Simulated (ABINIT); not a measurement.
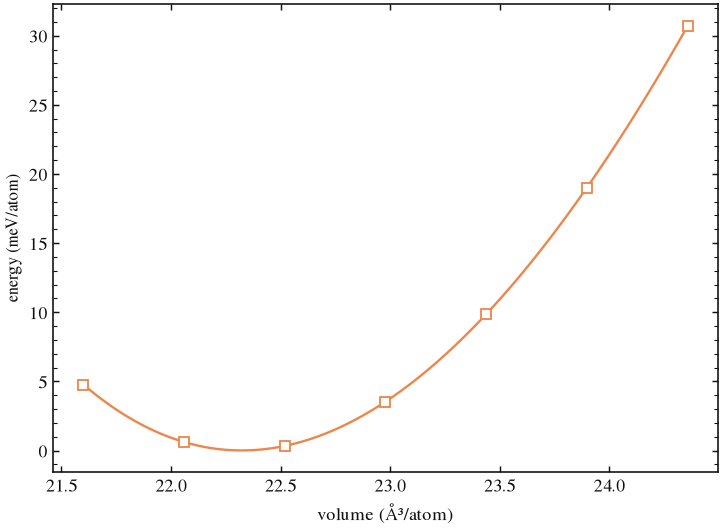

The picture above shows the energy against volume for CaS, space group Fm-3m (No. 225).

Starting cell:
```cif
data_structure
_symmetry_space_group_name_H-M 'P 1'
_symmetry_Int_Tables_number 1
_cell_length_a 4.0206
_cell_length_b 4.0206
_cell_length_c 4.0206
_cell_angle_alpha 60.000
_cell_angle_beta 60.000
_cell_angle_gamma 60.000
_cell_volume 45.96
loop_
_atom_site_label
_atom_site_type_symbol
_atom_site_fract_x
_atom_site_fract_y
_atom_site_fract_z
_atom_site_occupancy
Ca1 Ca 0.00000 0.00000 0.00000 1
S1 S 0.50000 0.50000 0.50000 1
```

Computed with ABINIT 10.8.3: plane-wave DFT, no spin polarisation; energies at scaled volumes of the given cell, shape and fractions fixed, counted from the fit's minimum, third-order Birch-Murnaghan fit. Level: PBEsol.

k mesh 8×8×8; occupations Fermi–Dirac; smearing width 0.05 eV; potentials PseudoDojo NC SR PBEsol v0.4.1 standard; wave cutoff 925.2 eV.

This calculation gives: equilibrium volume 22.32 Å³/atom and bulk modulus 61.6 GPa.

Now Ca is replaced by Zr on all its sites, which gives ZrS in the same structure. The second calculation uses wave cutoff 897.9757 eV and k mesh 9×9×9. Predict the effect.

The equilibrium volume falls from 22.32 to 17.24 Å³/atom (−23 %) and the bulk modulus rises from 61.6 to 148.2 GPa (+141 %).

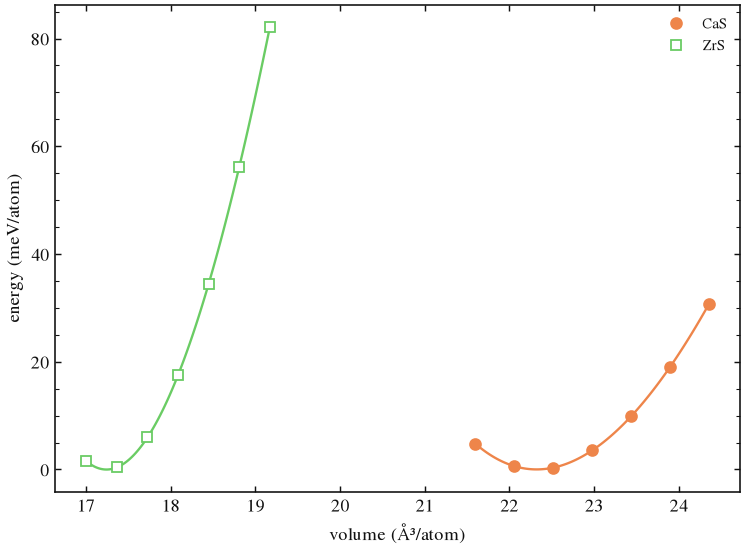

The two results together.

For both, limits of the calculation: pressures at fixed basis lie under the slope of the energies.

V0 and the bulk modulus come from third-order Birch–Murnaghan fits.

Of two timed runs behind this (PBEsol equation of state; inputs of 2 atoms), the shorter took 45 s of wall time and the longer 2.8 min, on 1 to 4 threads or MPI ranks of Arm Neoverse V2 or Intel Xeon 6975P-C (Granite Rapids). Launch command of the longer: `abinit run.abi > log 2>&1`. The hosts were shared with other jobs.
